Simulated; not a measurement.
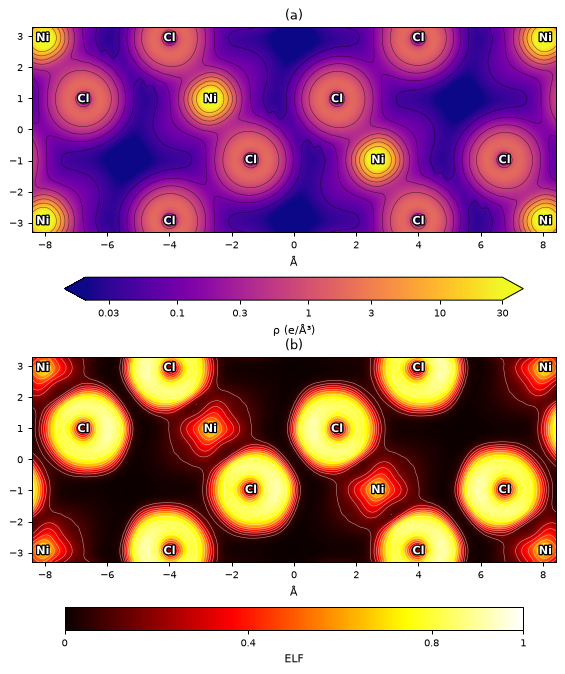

The picture shows: NiCl2. (a) valence pseudo-density; (b) electron localisation function on the (110) plane of the conventional cell.

Space group R-3m; changed on purpose from its base cell (volume × 0.91, shape and atoms relaxed); computed pressure about 3 GPa in this cell; spin-polarised.

Method: DFT PBE+D3(BJ), scalar-relativistic, plane waves, PAW.

The density is the valence pseudo-density of a PAW calculation; it isn't the true density close to the nuclei.

Q: What does the map show?

A: The section cuts through Ni and Cl sites. Ni–Cl (2.36 Å): the density is about 0.46 e/Å³ at the midpoint, with its minimum of 0.41 e/Å³ about 1.1 Å from Ni; the ELF peaks at about 0.85 in the valence shell of Cl, 0.7 Å from its nucleus, and is about 0.40 at the midpoint. Between the atoms the lowest density in this plane is 0.01 e/Å³. The features right at Ni lie inside the PAW spheres, where the map follows smoothed inner orbitals and isn't to be read closely.

Run time: the PBE+D3(BJ) fixed-volume relaxation behind this (3 atoms in its input) needed 62 s of wall time on one thread of Intel Xeon 6975P-C (Granite Rapids). The host was shared, and the program was a development build.
